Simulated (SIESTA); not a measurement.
**Energy of BP along an even scaling of the cell**

System: BP (F-43m, 2 atoms in the cell).
Method: Kohn-Sham DFT of a periodic cell, PBE, PseudoDojo 0.4 standard, converted to PSML, no spin polarisation (SIESTA 5.4.2).

The 7 runs differ only in the geometry, by an even scaling of the cell at fixed fractional positions. The structure derives from an entry of the Crystallography Open Database.

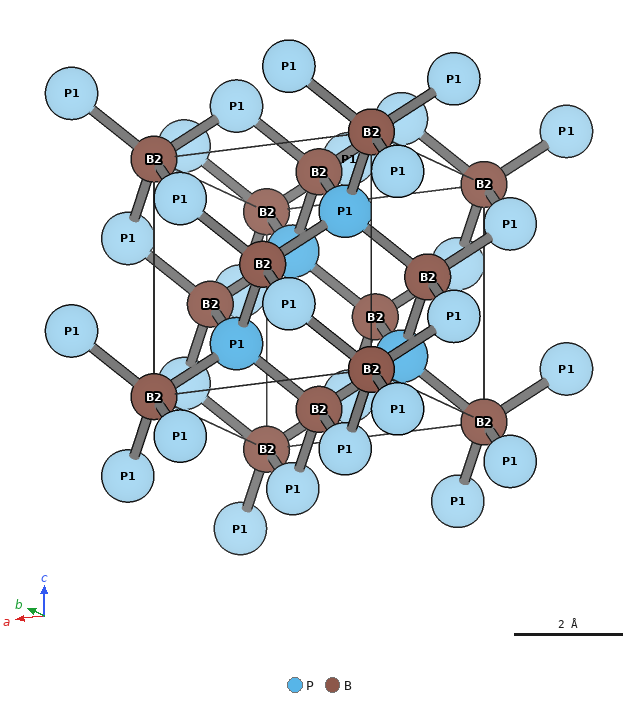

Figure 1. The structure of run 4 (ball-and-stick view of the cell 4 times as large as that of the calculation, set on its symmetry axes, seen at an oblique angle; neighbours outside the cell are drawn fainter; atoms are numbered from 1 in the order of the input). An atom can appear more than once, as a periodic image.

**Input of run 4**
```
SystemName                      BP
SystemLabel                     BP
NumberOfSpecies                 2
NumberOfAtoms                   2
%block ChemicalSpeciesLabel
  1  15 P
  2   5 B
%endblock ChemicalSpeciesLabel

LatticeConstant                 1.0 Ang
%block LatticeVectors
     0.0000000000     2.2690000000     2.2690000000
     2.2690000000     0.0000000000     2.2690000000
     2.2690000000     2.2690000000     0.0000000000
%endblock LatticeVectors
AtomicCoordinatesFormat         Ang
%block AtomicCoordinatesAndAtomicSpecies
     3.4035000000     3.4035000000     3.4035000000  1
     0.0000000000     0.0000000000     0.0000000000  2
%endblock AtomicCoordinatesAndAtomicSpecies

%block kgrid.MonkhorstPack
   10   0   0  0.0
    0  10   0  0.0
    0   0  10  0.0
%endblock kgrid.MonkhorstPack
XC.Functional                   GGA
XC.Authors                      PBE
PAO.BasisSize                   DZP
PAO.EnergyShift                 0.003 Ry
Mesh.Cutoff                     500 Ry
OccupationFunction              FD
ElectronicTemperature           0.05 eV
MaxSCFIterations                120
SCF.MustConverge                false
SCF.Mixer.Method                Pulay
SCF.Mixer.Weight                0.25
SCF.Mixer.History               8
SCF.DM.Tolerance                5.0e-05
SCF.H.Tolerance                 1.0e-03 eV
WriteForces                     true
Charge.Mulliken                 end
```

Command:
```bash
siesta BP.fdf > BP.out 2>&1
```

Run 3 differs from it as follows:
```diff
-     0.0000000000     2.2690000000     2.2690000000
-     2.2690000000     0.0000000000     2.2690000000
-     2.2690000000     2.2690000000     0.0000000000
+     0.0000000000     2.2537713532     2.2537713532
+     2.2537713532     0.0000000000     2.2537713532
+     2.2537713532     2.2537713532     0.0000000000
-     3.4035000000     3.4035000000     3.4035000000  1
+     3.3806570298     3.3806570298     3.3806570298  1
```

**Results, with one run withheld**

```csv
run,volume per atom (Å³),"free energy per atom, from the lowest run given (meV)",pressure (GPa),gap on the mesh (eV)
1,10.981,48.06,16.32,1.21
2,11.214,27.48,11.97,1.23
3,11.448,?,?,?
4,11.682,3.98,4.41,1.28
5,11.915,0.00,1.10,1.30
6,12.149,0.68,−1.96,1.32
7,12.383,5.58,−4.69,1.35
```

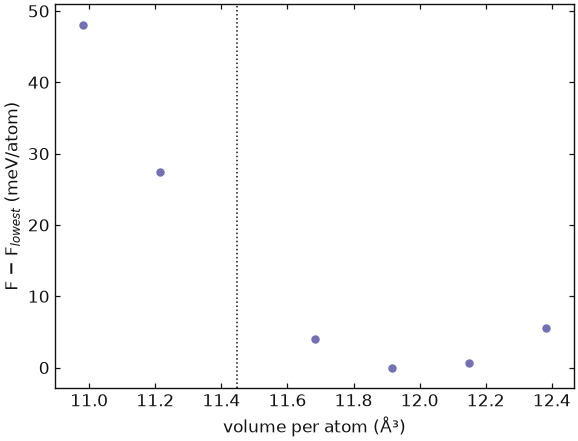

Figure 2. Free energy per atom of the runs given; the dotted line marks run 3.

Estimate the energy of run 3 from the others.

A cubic polynomial in V^(−2/3) (the Birch–Murnaghan form), fitted to the 6 runs given, misses them by at most 0.03 meV per atom. With x = V^(−2/3) − 0.19400 Å⁻², it reads F = 3.3935 + 2295.3 x + 3.6053e+05 x² − 2.8762e+05 x³ (meV per atom). At run 3 it gives 12.95 meV per atom, and the run itself gives 12.97. The slope of the fit gives a pressure −dF/dV of 8.00 GPa there, and the run prints 8.01 GPa. The fit has its minimum at 11.996 Å³ per atom, where V d²F/dV² gives 157 GPa: the bulk modulus at this level, since symmetry fixes the shape and the positions. The gap on the mesh goes, without turning, from 1.21 eV in run 1 to 1.35 eV in run 7; run 3 has 1.25 eV. These are gaps of this functional on this mesh, which can miss the band edges; they aren't the measured gap.

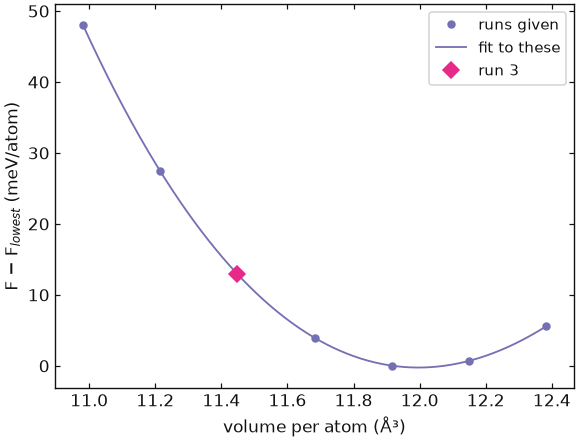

Figure 3. The fit and the withheld run.

**Some lines of the output (run 3)**
```
[...]
outcell: Cell volume (Ang**3)        :     22.8960
stepf: Fermi-Dirac step function
siesta: Etot    =      -268.468199
siesta: FreeEng =      -268.468199
        iscf     Eharris(eV)        E_KS(eV)     FreeEng(eV)     dDmax    Ef(eV) dHmax(eV)
siesta: E_KS(eV) =             -269.0007
siesta: E_KS - E_eggbox =      -269.0007
siesta: Etot    =      -269.000653
siesta: FreeEng =      -269.000653
siesta:         Fermi =      -5.256580
siesta: Cell volume =         22.895997 Ang**3
    Orbital volume contribution        =           1.779710 eV
```

Notes: Points of doubt noted for this run: mulliken charges of long orbitals. With a small basis of atomic orbitals these values can differ much from converged plane-wave results.

Run times: 7 timed runs behind this (PBE single point; inputs of 2 atoms) took 59 to 73 s of wall time each (median 68 s), on one thread of Arm Neoverse N1. Launch command of the longest: `siesta < BP.fdf > BP.out 2>&1`. The hosts were shared with other jobs, which can slow a run.
